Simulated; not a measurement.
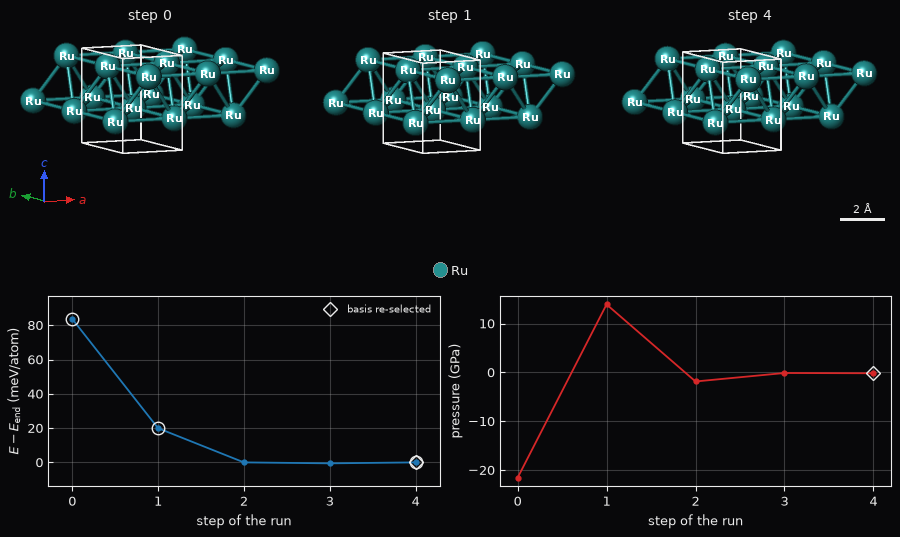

Frames of a relaxation of crystalline Ru (a generated structure, set up in P6_3/mmc) (coarse preliminary run), marked on the history of the run. A ball-and-stick model of the cell of the calculation, repeated 3 × 3 × 1 with one cell outlined, seen from a free direction.

Case: Rh → Ru on all its sites, cell and atoms relaxed.

Level of theory: DFT r2SCAN, scalar-relativistic, plane waves, PAW. Settings: plane-wave cutoff 500 eV; k-point mesh 12 × 12 × 4; occupations gaussian; smearing width 0.1 eV; no spin polarisation; cell and atoms relaxed; force threshold 0.05 eV/Å; at most 60 steps.

Q: Describe the path.

A: No atom moves by more than 0.005 Å relative to the cell. Cell: a = b 2.755 → 2.705 Å (−1.8 %), c 4.432 → 4.262 Å (−3.8 %). Volume −7.3 %. Among the contacts that change: Ru–Ru 2.728 → 2.642 Å, Ru–Ru 2.755 → 2.705 Å. The space group stays P6_3/mmc (No. 194). The energy falls by 83.7 meV per atom in 3 accepted moves (4 points after the start). All forces vanish by symmetry, so only the cell relaxes. The pressure goes from −21.58 to −0.18 GPa. The SCF was repeated once at an unchanged geometry on a basis and grid sized afresh for the cell, which shifted the energy by 0.6 meV per atom at most. The run took 37 s on 1 thread of Intel(R) Xeon(R) Processor @ 2.50GHz (Skylake/Cascade Lake), on a shared host, peak memory 0.44 GiB. Energy changes below include the shifts from bases selected anew. From step 0 to 1: volume −10.7 %, energy −63.8 meV per atom. From step 1 to 4: volume +3.9 %, energy −19.9 meV per atom.

```json
{"step": "0", "E − E(0), meV/atom": "0.00", "pressure, GPa": "-21.58", "volume, Å³/atom": "14.569", "note": ""}
{"step": "1", "E − E(0), meV/atom": "-63.76", "pressure, GPa": "13.91", "volume, Å³/atom": "13.005", "note": ""}
{"step": "2", "E − E(0), meV/atom": "-83.70", "pressure, GPa": "-1.86", "volume, Å³/atom": "13.576", "note": ""}
{"step": "3", "E − E(0), meV/atom": "-84.26", "pressure, GPa": "-0.13", "volume, Å³/atom": "13.507", "note": ""}
{"step": "4", "E − E(0), meV/atom": "-83.70", "pressure, GPa": "-0.18", "volume, Å³/atom": "13.507", "note": "same geometry, new basis"}
```
